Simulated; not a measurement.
AlGa14O24 (charge −3): nudged elastic band (part 4 of 4)

AlGa14O24 (defect cell, 39 atoms in the cell, total charge −3); DFT PBE, scalar-relativistic, plane waves, PAW, no spin polarisation; cutoff 420 eV, 2×2×2 k-mesh, Gaussian smearing of 0.02 eV. The structure derives from an entry of the Crystallography Open Database.

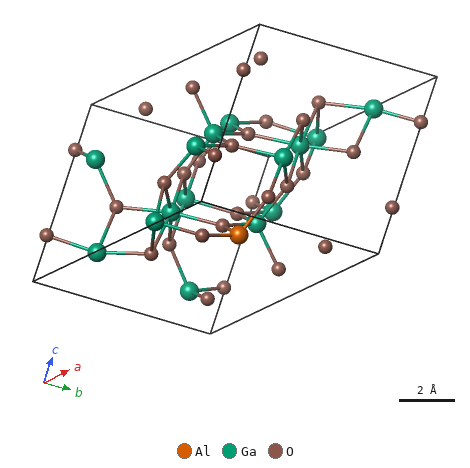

Fig. 1: The starting structure (ball-and-stick view of the cell of the calculation, seen at an oblique angle).

## The last band as extended XYZ (Å, eV, eV/Å)
```
39
Lattice="4.8247 -1.5418 5.7192 6.2274 4.6253 0.0115 -1.4027 6.1670 5.7077" Properties=species:S:1:pos:R:3:forces:R:3 image=0 energy=-67104.09758
Al    6.1982    1.4769    4.5261   -0.0023  -0.0010  -0.0005
Ga    6.2182    4.6264    4.5330    0.0013  -0.0009  -0.0009
Ga    6.1683    7.7967    4.5286    0.0013  -0.0013   0.0025
Ga    4.8929    4.6081    1.1568    0.0010  -0.0003  -0.0006
Ga    3.4163    7.6943    6.9095    0.0003   0.0029   0.0005
Ga    3.4189    1.5557    6.8876    0.0007  -0.0019   0.0002
Ga    3.4258    4.6124    6.9524   -0.0002   0.0004   0.0001
Ga    6.3878    3.1080    7.5468    0.0019  -0.0006  -0.0016
Ga    1.5750    1.5240    1.6863    0.0010  -0.0007  -0.0010
Ga    6.3641    6.1244    7.5887   -0.0008   0.0021   0.0003
Ga    6.4064    9.2953    7.4373   -0.0017  -0.0016   0.0012
Ga    8.1518    7.7015    9.6635    0.0002   0.0017   0.0012
Ga    3.2020    6.1573    3.9606    0.0015   0.0003   0.0009
Ga    3.3219    0.0037    3.9748   -0.0005  -0.0017   0.0006
Ga    3.3226    3.0684    3.9079    0.0007  -0.0008  -0.0014
O     6.6658    7.6804    6.3541   -0.0001   0.0004   0.0002
O     6.7150    4.6291    6.3014   -0.0006  -0.0002  -0.0002
O     0.5253    6.1715    6.4104    0.0000   0.0002   0.0002
O     6.6463    1.5685    6.2728   -0.0002   0.0011   0.0002
O     3.0038    4.5878    5.1214   -0.0007   0.0002  -0.0002
O     2.8627    1.5943    5.1233    0.0003  -0.0003   0.0016
O     2.9005    7.6847    5.1350   -0.0012  -0.0017  -0.0001
O     9.1216    3.0827    5.1370   -0.0024   0.0000  -0.0006
O     6.1748    7.6722    9.0248    0.0009  -0.0001   0.0008
O     6.3135    4.5928    8.8235   -0.0005  -0.0004  -0.0012
O     7.6330    4.6322    3.3115   -0.0018   0.0003   0.0009
O     1.3680    3.0989    3.2237   -0.0001   0.0012  -0.0006
O     3.5289    4.5454    2.4712   -0.0004   0.0000   0.0004
O     3.4385    1.6257    2.4703    0.0008  -0.0007   0.0001
O     8.2919    6.1957    8.1832    0.0004  -0.0001  -0.0002
O     2.0415    4.5925    8.2125    0.0015  -0.0005   0.0004
O     4.4393    3.0797    7.1506   -0.0004  -0.0006   0.0002
O     5.8137    6.1813    1.4916    0.0005   0.0014   0.0007
O     4.4182    6.1570    7.1606   -0.0005   0.0000   0.0003
O     5.8381    3.0542    1.5080   -0.0002  -0.0002   0.0012
O     3.7393    3.0543    9.9447   -0.0019   0.0005  -0.0027
O     5.1992    6.1637    4.2440   -0.0007  -0.0004   0.0000
O     3.7208    6.3573    9.9099    0.0018   0.0031  -0.0024
O     5.2888    3.0307    4.2643    0.0009   0.0003  -0.0004
39
Lattice="4.8247 -1.5418 5.7192 6.2274 4.6253 0.0115 -1.4027 6.1670 5.7077" Properties=species:S:1:pos:R:3:forces:R:3 image=1 energy=-67103.67361
Al    6.3136    1.1514    4.6303   -0.6852   1.3493  -0.3866
Ga    6.1978    4.5370    4.5109    0.0580  -0.0206   0.0266
Ga    6.1284    7.7639    4.5004    0.0048  -0.0221  -0.0055
Ga    4.8648    4.6330    1.1308    0.0314  -0.0178  -0.0025
Ga    3.4462    7.7197    6.9457   -0.0146  -0.0240  -0.0629
Ga    3.4272    1.5694    6.8759   -0.0271  -0.0055   0.0332
Ga    3.4394    4.6279    6.9617   -0.0171  -0.0173   0.0319
Ga    6.4032    3.1167    7.5283    0.0020  -0.0333   0.0665
Ga    1.5455    1.5657    1.8420    0.0224  -0.0579  -0.1600
Ga    6.3801    6.1304    7.5904   -0.0196  -0.0266   0.0381
Ga    6.4321    9.4277    7.2111   -0.0032  -0.1258   0.0939
Ga    8.1099    7.6854    9.6541    0.0104  -0.0391   0.0335
Ga    3.1997    6.1522    3.9763   -0.0286  -0.0056   0.0411
Ga    3.3045   -0.0014    3.9587   -0.0306  -0.0465  -0.0148
Ga    3.3905    3.0558    3.9384   -0.0083  -0.0475  -0.0335
O     6.6424    7.7238    6.3308    0.0007  -0.0695  -0.0134
O     6.7163    4.6343    6.2825   -0.0089  -0.0348   0.0031
O     0.5062    6.3682    6.3284    0.0475  -0.2245   0.1352
O     6.6653    1.5291    6.3348   -0.0122   0.0743  -0.0076
O     2.9840    4.5817    5.1332    0.1226  -0.0816  -0.0190
O     2.8640    1.5788    5.1199    0.0184   0.0093   0.0118
O     2.9017    7.6679    5.1765    0.1626  -0.0317  -0.0493
O     9.0739    3.0793    5.1122   -0.0034  -0.0249   0.0381
O     6.1996    7.4803    9.1050   -0.0065   0.1439  -0.0793
O     6.3254    4.5755    8.8204    0.0319  -0.0441  -0.0239
O     7.6129    4.6560    3.2682   -0.0104  -0.0152   0.0799
O     1.3597    3.0841    3.2417    0.0032  -0.0317  -0.0221
O     3.5243    4.5268    2.4645    0.0818  -0.0729   0.0595
O     3.4741    1.6059    2.5167    0.0086   0.0269  -0.0185
O     8.3014    6.1956    8.1648   -0.0238  -0.0070   0.0090
O     1.9745    4.6152    8.1414    0.0492  -0.0461   0.0536
O     4.4457    3.0925    7.1631   -0.0054  -0.0166  -0.0185
O     5.7889    6.1911    1.5046    0.0020   0.0083  -0.0137
O     4.4369    6.1681    7.1691   -0.0147  -0.0120   0.0230
O     5.8666    3.1039    1.4812   -0.0252  -0.0412   0.0542
O     3.7013    3.0399    9.9462    0.0566  -0.0320  -0.0189
O     5.1873    6.1190    4.2500    0.0265  -0.0841  -0.0164
O     3.7053    6.2010    9.9177   -0.0307   0.0483   0.0421
O     5.3181    2.9190    4.2821    0.2352  -0.3011   0.0919
39
Lattice="4.8247 -1.5418 5.7192 6.2274 4.6253 0.0115 -1.4027 6.1670 5.7077" Properties=species:S:1:pos:R:3:forces:R:3 image=2 energy=-67103.00608
Al    6.5733    0.6287    4.7786   -0.0140  -0.0104   0.0025
Ga    6.1801    4.5275    4.5005   -0.0043  -0.0003  -0.0009
Ga    6.1239    7.7632    4.5007   -0.0111   0.0017  -0.0024
Ga    4.8490    4.6263    1.1282   -0.0086   0.0157   0.0034
Ga    3.4564    7.7162    6.9705   -0.0100  -0.0054   0.0101
Ga    3.4365    1.5577    6.8644    0.0119  -0.0025   0.0069
Ga    3.4425    4.6211    6.9514   -0.0059  -0.0030   0.0122
Ga    6.4044    3.1131    7.5047    0.0011  -0.0031  -0.0035
Ga    1.5331    1.5758    1.9034   -0.0003  -0.0016  -0.0015
Ga    6.3897    6.1280    7.5799   -0.0014  -0.0044   0.0013
Ga    6.4329    9.4647    7.1704    0.0112  -0.0006   0.0021
Ga    8.1028    7.6858    9.6444   -0.0004   0.0014   0.0001
Ga    3.2080    6.1394    3.9673    0.0019  -0.0052   0.0006
Ga    3.3159    0.0006    3.9603    0.0043  -0.0062  -0.0036
Ga    3.3945    3.0627    3.9525    0.0027   0.0052  -0.0060
O     6.6409    7.7381    6.3299   -0.0007  -0.0024   0.0047
O     6.7182    4.6349    6.2775   -0.0005   0.0030  -0.0031
O     0.4897    6.4443    6.2723    0.0008   0.0071  -0.0070
O     6.6688    1.4883    6.3400    0.0043   0.0018  -0.0061
O     2.9379    4.5983    5.1433    0.0005  -0.0013  -0.0014
O     2.8541    1.5605    5.1183   -0.0038  -0.0003  -0.0135
O     2.8487    7.6656    5.1959   -0.0025  -0.0023  -0.0006
O     9.0739    3.0760    5.1024    0.0004   0.0023   0.0096
O     6.2023    7.4089    9.1388   -0.0018  -0.0018  -0.0062
O     6.3155    4.5795    8.8311    0.0003   0.0064   0.0020
O     7.6097    4.6491    3.2405   -0.0070   0.0075   0.0062
O     1.3569    3.0835    3.2508   -0.0030  -0.0010   0.0088
O     3.4938    4.5375    2.4395    0.0096   0.0041  -0.0030
O     3.4718    1.5820    2.5236    0.0001  -0.0004   0.0011
O     8.3105    6.1871    8.1593   -0.0088   0.0012   0.0004
O     1.9560    4.6233    8.1165    0.0107  -0.0034  -0.0123
O     4.4464    3.0846    7.1706   -0.0022   0.0014  -0.0006
O     5.7866    6.1768    1.5082   -0.0051  -0.0002  -0.0038
O     4.4418    6.1619    7.1597    0.0059  -0.0050  -0.0002
O     5.8769    3.1074    1.4575    0.0059   0.0016   0.0058
O     3.6905    3.0366    9.9514    0.0105  -0.0059   0.0043
O     5.1803    6.1352    4.2531    0.0034   0.0004   0.0001
O     3.7129    6.1662    9.9045    0.0028   0.0012  -0.0060
O     5.2313    3.0217    4.2483    0.0030   0.0048  -0.0004
39
Lattice="4.8247 -1.5418 5.7192 6.2274 4.6253 0.0115 -1.4027 6.1670 5.7077" Properties=species:S:1:pos:R:3:forces:R:3 image=3 energy=-67103.07215
Al    6.8718    0.0369    4.7465    0.0439  -0.1504   0.0370
Ga    6.1768    4.5442    4.4885   -0.0023   0.0113   0.0065
Ga    6.1155    7.7910    4.5033   -0.0102   0.0267   0.0143
Ga    4.8213    4.6306    1.1376   -0.0002   0.0007  -0.0197
Ga    3.4385    7.7190    6.9923    0.0016   0.0065  -0.0061
Ga    3.4482    1.5332    6.8612   -0.0036  -0.0078  -0.0195
Ga    3.4615    4.6195    6.9384    0.0152   0.0068  -0.0139
Ga    6.4154    2.9706    7.3225   -0.0026  -0.0309  -0.0469
Ga    1.5316    1.5530    1.8896   -0.0087  -0.0010  -0.0059
Ga    6.3806    6.1548    7.6047   -0.0036   0.0127   0.0114
Ga    6.4245    9.4423    7.2410   -0.0139  -0.0044   0.0169
Ga    8.0573    7.7216    9.6424   -0.0245   0.0082   0.0147
Ga    3.2203    6.1409    3.9286    0.0000   0.0136  -0.0041
Ga    3.4336    0.0077    3.9698    0.0504   0.0099   0.0173
Ga    3.3336    3.0738    3.9737   -0.0314   0.0034   0.0194
O     6.6445    7.7501    6.3285   -0.0023   0.0071  -0.0135
O     6.6608    4.6119    6.3141   -0.0178  -0.0092   0.0102
O     0.5071    6.3994    6.2412    0.0099   0.0008  -0.0278
O     6.7241    1.3646    6.2931    0.0211  -0.0344  -0.0274
O     2.9107    4.6174    5.1458   -0.0045   0.0020   0.0132
O     2.8542    1.5391    5.1183    0.0066  -0.0029   0.0116
O     2.7562    7.6654    5.2268   -0.0295   0.0010   0.0053
O     9.0697    3.1188    5.1063    0.0030   0.0195   0.0138
O     6.2252    7.4340    9.1257    0.0016   0.0026  -0.0045
O     6.2256    4.7892    9.0520   -0.0267   0.0542   0.0473
O     7.5967    4.6326    3.2070    0.0089  -0.0055  -0.0107
O     1.3517    3.0966    3.2463    0.0032   0.0072  -0.0083
O     3.4058    4.6148    2.4182   -0.0379   0.0146  -0.0103
O     3.4668    1.5545    2.5522   -0.0134  -0.0066   0.0163
O     8.3193    6.1319    8.1423   -0.0029  -0.0129  -0.0113
O     1.9832    4.6335    8.1136   -0.0015   0.0160   0.0029
O     4.4593    3.0655    7.1806    0.0083   0.0029  -0.0036
O     5.7927    6.1536    1.5231    0.0044  -0.0023   0.0035
O     4.4399    6.1738    7.1346   -0.0013   0.0024  -0.0143
O     5.8523    3.1127    1.4474   -0.0068   0.0121  -0.0122
O     3.6353    3.0284    9.9591    0.0095  -0.0100   0.0024
O     5.1796    6.1600    4.2641    0.0055   0.0122   0.0043
O     3.8126    6.1450    9.9233    0.0660  -0.0034   0.0047
O     5.1546    3.1116    4.2064   -0.0134   0.0273  -0.0130
39
Lattice="4.8247 -1.5418 5.7192 6.2274 4.6253 0.0115 -1.4027 6.1670 5.7077" Properties=species:S:1:pos:R:3:forces:R:3 image=4 energy=-67103.19748
Al    6.8449   -0.3310    4.9179    0.0356   0.1142  -0.0268
Ga    6.1364    4.5711    4.5029    0.0048   0.0050   0.0019
Ga    6.1241    7.8108    4.4964    0.0038  -0.0106   0.0104
Ga    4.8249    4.6087    1.1533    0.0049   0.0074   0.0001
Ga    3.3824    7.7203    6.9655    0.0211  -0.0206  -0.0159
Ga    3.4430    1.5069    6.8656    0.0004   0.0013   0.0061
Ga    3.4991    4.6276    6.9028    0.0078   0.0107  -0.0065
Ga    6.4231    2.8541    7.1862   -0.0026   0.0108   0.0099
Ga    1.5167    1.4634    1.9580   -0.0059   0.0037  -0.0168
Ga    6.3677    6.1966    7.5797   -0.0020  -0.0057   0.0068
Ga    6.4116    9.2435    7.4784    0.0062   0.0270  -0.0517
Ga    8.0620    7.7687    9.6337   -0.0058  -0.0094   0.0204
Ga    3.2228    6.1596    3.8697   -0.0020  -0.0074   0.0017
Ga    3.5121    0.0033    3.9766    0.0235  -0.0004   0.0065
Ga    3.2925    3.0749    3.9804    0.0203   0.0034   0.0071
O     6.7227    7.7127    6.2567   -0.0164   0.0111   0.0253
O     6.6021    4.5809    6.3347    0.0061  -0.0064  -0.0006
O     0.4830    6.2362    6.3481   -0.0046   0.0212   0.0010
O     6.7521    1.2239    6.3023   -0.0102   0.0273   0.0106
O     2.9097    4.6502    5.1190    0.0037  -0.0111   0.0011
O     2.8761    1.5186    5.1200   -0.0011  -0.0035  -0.0190
O     2.6807    7.7022    5.1962   -0.0064  -0.0090   0.0122
O     9.0841    3.1323    5.1192    0.0008   0.0063  -0.0170
O     6.3320    7.7518    8.8160   -0.0181  -0.0446   0.0305
O     6.1843    4.9377    9.1365    0.0145  -0.0306  -0.0150
O     7.5714    4.6135    3.2654    0.0169  -0.0023  -0.0152
O     1.3531    3.0831    3.2303    0.0024  -0.0048  -0.0009
O     3.3512    4.6281    2.3852    0.0149  -0.0126   0.0017
O     3.4634    1.5171    2.5767   -0.0068   0.0008   0.0128
O     8.3054    6.0756    8.1363    0.0007  -0.0032   0.0009
O     2.1041    4.7120    8.1412   -0.0305  -0.0064   0.0112
O     4.4680    3.0387    7.1524    0.0080  -0.0020   0.0066
O     5.7928    6.1292    1.5411    0.0004   0.0022  -0.0050
O     4.4416    6.2080    7.1041   -0.0078  -0.0032  -0.0009
O     5.8208    3.0771    1.4218    0.0166   0.0003   0.0054
O     3.6347    3.0318    9.9234   -0.0284  -0.0076  -0.0065
O     5.1610    6.1865    4.2560   -0.0043  -0.0084   0.0058
O     3.8816    6.1620    9.9786   -0.0331  -0.0146  -0.0015
O     5.1191    3.1420    4.1817   -0.0273  -0.0282   0.0030
39
Lattice="4.8247 -1.5418 5.7192 6.2274 4.6253 0.0115 -1.4027 6.1670 5.7077" Properties=species:S:1:pos:R:3:forces:R:3 image=5 energy=-67103.14339
Al    6.4916   -0.9466    4.7037   -0.4053  -0.6991  -0.2407
Ga    6.1549    4.5678    4.5072    0.0240   0.0139   0.0024
Ga    6.1381    7.8225    4.5027    0.0225   0.0262   0.0173
Ga    4.8059    4.5988    1.1741   -0.0214  -0.0002   0.0234
Ga    3.4012    7.7063    6.9533    0.0165   0.0032  -0.0094
Ga    3.4643    1.4988    6.8592    0.0226   0.0049  -0.0152
Ga    3.4836    4.6252    6.9045   -0.0204   0.0121   0.0016
Ga    6.4203    2.9026    7.2475   -0.0008   0.0628   0.0682
Ga    1.5412    1.5117    1.8857    0.0311   0.0696  -0.0819
Ga    6.3886    6.2093    7.5633    0.0225   0.0299  -0.0196
Ga    6.4001    9.2066    7.5198   -0.0107  -0.0261   0.0447
Ga    8.0755    7.7378    9.6782    0.0158  -0.0198   0.0590
Ga    3.2686    6.1690    3.8984    0.0510   0.0298   0.0352
Ga    3.4043   -0.0019    3.9497   -0.1294   0.0133  -0.0328
Ga    3.2906    3.0789    3.9793   -0.0052   0.0148  -0.0030
O     6.7178    7.7131    6.2619   -0.0081   0.0136   0.0032
O     6.6213    4.6042    6.3401    0.0233   0.0413   0.0148
O     0.4702    6.1807    6.3388   -0.0180  -0.0662  -0.0180
O     6.7537    1.3281    6.3715    0.0034   0.1563   0.0805
O     2.9058    4.6603    5.1272   -0.0056   0.0291   0.0131
O     2.8690    1.5205    5.1228   -0.0069   0.0220   0.0085
O     2.8668    7.6925    5.1521    0.2184   0.0024  -0.0536
O     9.0793    3.1103    5.1308   -0.0074  -0.0127   0.0173
O     6.3495    7.7272    8.8101    0.0169  -0.0108  -0.0105
O     6.1933    4.8225    9.0806    0.0050  -0.1202  -0.0656
O     7.5921    4.6214    3.2504    0.0252   0.0269  -0.0209
O     1.3650    3.0884    3.2723    0.0132   0.0266   0.0520
O     3.3769    4.6597    2.4312    0.0275   0.0532   0.0499
O     3.4631    1.5089    2.5523   -0.0012   0.0095  -0.0362
O     8.3325    6.0825    8.1629    0.0279   0.0206   0.0301
O     2.0919    4.7005    8.1430   -0.0151   0.0031   0.0023
O     4.4503    3.0480    7.1699   -0.0214   0.0311   0.0233
O     5.8050    6.1141    1.5282    0.0149   0.0049  -0.0183
O     4.4514    6.1860    7.1391    0.0148  -0.0083   0.0412
O     5.8241    3.0761    1.4359   -0.0001   0.0197   0.0166
O     3.7457    3.1651    9.9503    0.1273   0.1588   0.0292
O     5.2029    6.1967    4.2556    0.0517   0.0254   0.0003
O     3.7856    6.1697    9.9702   -0.1020   0.0097  -0.0179
O     5.1164    3.1526    4.1865    0.0034   0.0283   0.0094
39
Lattice="4.8247 -1.5418 5.7192 6.2274 4.6253 0.0115 -1.4027 6.1670 5.7077" Properties=species:S:1:pos:R:3:forces:R:3 image=6 energy=-67104.08128
Al    6.1814   -1.4839    4.5298   -0.0008  -0.0029   0.0073
Ga    6.1961    4.5272    4.5231    0.0011   0.0016  -0.0007
Ga    6.2013    7.7374    4.5319    0.0015   0.0007   0.0004
Ga    4.7947    4.6250    1.1857    0.0024  -0.0001  -0.0023
Ga    3.4347    7.7190    6.9526   -0.0015   0.0016   0.0033
Ga    3.4735    1.5232    6.8643   -0.0006  -0.0020   0.0013
Ga    3.4462    4.6425    6.9044   -0.0001   0.0012  -0.0023
Ga    6.3957    3.0239    7.4412    0.0021  -0.0016   0.0010
Ga    1.5840    1.5377    1.6870   -0.0016  -0.0033  -0.0015
Ga    6.3736    6.2026    7.5812    0.0025   0.0015  -0.0022
Ga    6.3771    9.2142    7.5501   -0.0009   0.0009   0.0008
Ga    8.0336    7.7303    9.6722    0.0018  -0.0006   0.0027
Ga    3.2903    6.1745    3.9220    0.0004   0.0001  -0.0006
Ga    3.3716    0.0046    3.9330   -0.0017  -0.0011  -0.0018
Ga    3.2996    3.0930    3.9776   -0.0009   0.0007  -0.0010
O     6.7107    7.7081    6.2961   -0.0010   0.0009  -0.0015
O     6.6540    4.6406    6.3568    0.0003  -0.0009   0.0005
O     0.4308    6.1272    6.2586    0.0002   0.0009  -0.0038
O     6.7648    1.5226    6.4347   -0.0044   0.0014  -0.0014
O     2.9027    4.6771    5.1366    0.0003  -0.0013   0.0009
O     2.8876    1.5270    5.1193    0.0012   0.0004  -0.0005
O     3.0170    7.7102    5.1239    0.0011  -0.0014   0.0010
O     9.0860    3.0834    5.1347    0.0014   0.0007  -0.0008
O     6.3102    7.7037    8.8210    0.0008  -0.0001  -0.0009
O     6.1606    4.6615    9.0263   -0.0035  -0.0018   0.0037
O     7.6136    4.6162    3.2302    0.0004  -0.0004   0.0001
O     1.4010    3.1202    3.3102   -0.0006   0.0003   0.0001
O     3.4380    4.7094    2.4914   -0.0024   0.0004  -0.0007
O     3.4513    1.4969    2.4964    0.0010  -0.0011  -0.0002
O     8.3434    6.1074    8.1998    0.0001   0.0016   0.0002
O     2.0677    4.6520    8.1542   -0.0013  -0.0002   0.0000
O     4.4151    3.0853    7.2066    0.0007  -0.0007  -0.0018
O     5.8292    6.1396    1.4985    0.0003   0.0000  -0.0006
O     4.4432    6.1808    7.1542   -0.0010  -0.0002  -0.0013
O     5.8195    3.1017    1.4468    0.0017   0.0005   0.0006
O     3.8323    3.1461    9.9622    0.0013  -0.0003  -0.0024
O     5.2470    6.1659    4.2522    0.0009   0.0014  -0.0005
O     3.7591    6.0115    9.9445   -0.0007   0.0038   0.0038
O     5.1205    3.1366    4.1992   -0.0005  -0.0004   0.0007
```

The PBE path search behind this (39 atoms in its input) took 45 min (wall time) on 4 threads of Arm Neoverse V1, with a peak memory of 3.3 GiB. Launch command: `dft run input.yaml --threads 4 --pin off --max-ram 10240MiB --backend cpu --events-out ev --progress --plain --runs-dir out`. The host was shared, and the program was a development build.
